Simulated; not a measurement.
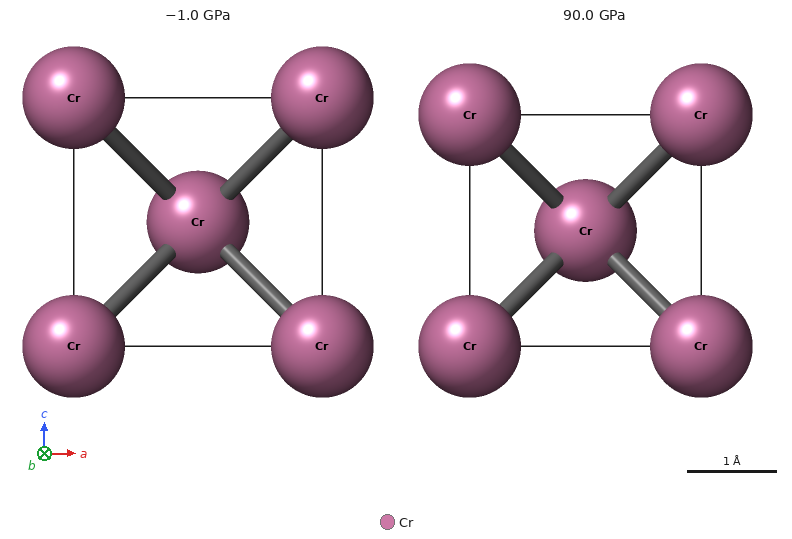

Crystalline Cr (set up in Im-3m), relaxed (cell and atoms) at several target pressures. The picture shows the first and the last member. A ball-and-stick model of the conventional cell (2 times the calculation's cell), seen along the b axis. Lengths and directions refer to the drawn axes.

Computed with an electronic-structure code: DFT PBEsol, scalar-relativistic, plane waves, PAW. Set-up: plane-wave cutoff 420 eV; k-point mesh 20 × 20 × 20 at −1.0 to 25.0, 22 × 22 × 22 at 50.0 and 90.0 GPa; occupations gaussian; smearing width 0.1 eV; no spin polarisation; cell and atoms relaxed; force threshold 0.008 eV/Å.

```tsv
pressure (GPa)	volume (Å³/atom)	a (Å)
−1.0	11.183	2.818
0.0	11.143	2.814
1.0	11.104	2.811
4.0	10.990	2.801
12.0	10.715	2.778
25.0	10.333	2.744
50.0	?	?
90.0	9.049	2.626
```

### Estimate the missing row from the others, and compare with the calculation.

Murnaghan's form V = V₀(1 + B′P/B₀)^(−1/B′), with V₀ = 11.143 Å³ from the row at zero pressure, fits the other rows with B₀ = 286 GPa and B′ = 3.74 (largest miss 0.002 Å³). At 50.0 GPa it gives 11.143 × (1 + 3.74 × 50.0/286)^(−1/3.74) = 9.740 Å³ per atom. The calculation gives 9.747 Å³/atom (a = 2.691 Å). The estimate is 0.007 Å³/atom too low. From the first member to the last: Cr–Cr 2.818 → 2.626 Å, Cr–Cr 2.440 → 2.274 Å.

The whole series:

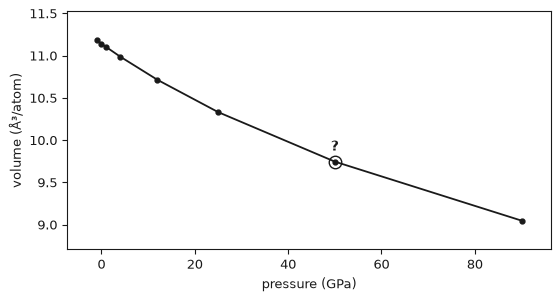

Each member starts from this one structure; whether another phase lies lower wasn't checked.

Limits of the set-up: an element that often carries a moment was run without spin polarisation.

Run times: 8 of the runs behind this took 5.2 to 12 s of wall time each (median 10 s), on 1 to 2 threads of Arm Neoverse V1. Of these: PBEsol cell relaxation, 5.6 s on 2 threads. Launch command of the longest: `dft run input.yaml --threads 1 --pin off --max-ram 2560MiB --backend cpu --events-out ev --progress --plain --runs-dir out`. The hosts were shared with other jobs. The program was a development build.
